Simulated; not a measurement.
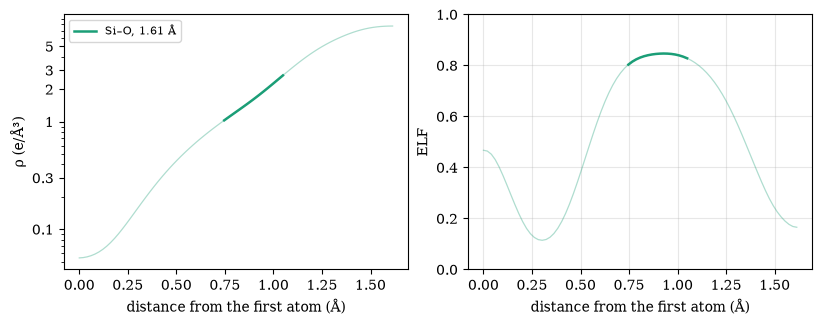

Figure. SiO2. Valence electron density and ELF along straight lines between neighbouring atoms. Thin, pale parts lie inside the atomic spheres.

Space group I4/mmm; a cell that goes back to a database of computed crystals (as listed there, or changed since), not necessarily the ambient phase.

Theory: Kohn-Sham DFT of a periodic cell, PBE, built-in PAW.

Core electrons are frozen (PAW), and the valence fields are smoothed inside the atomic spheres.

Question: What can be read from the curves?

Answer: Si–O (1.61 Å): ρ at the midpoint is about 1.2 e/Å³; the ELF peaks at about 0.85 between the atoms, as expected for a polar covalent bond.

The PBE cell relaxation behind this (12 atoms in its input) took 39 s of wall time on 4 threads of Arm Neoverse V2, with a peak memory of 0.72 GiB. The host was shared, so the time is rough. The program was a development build.
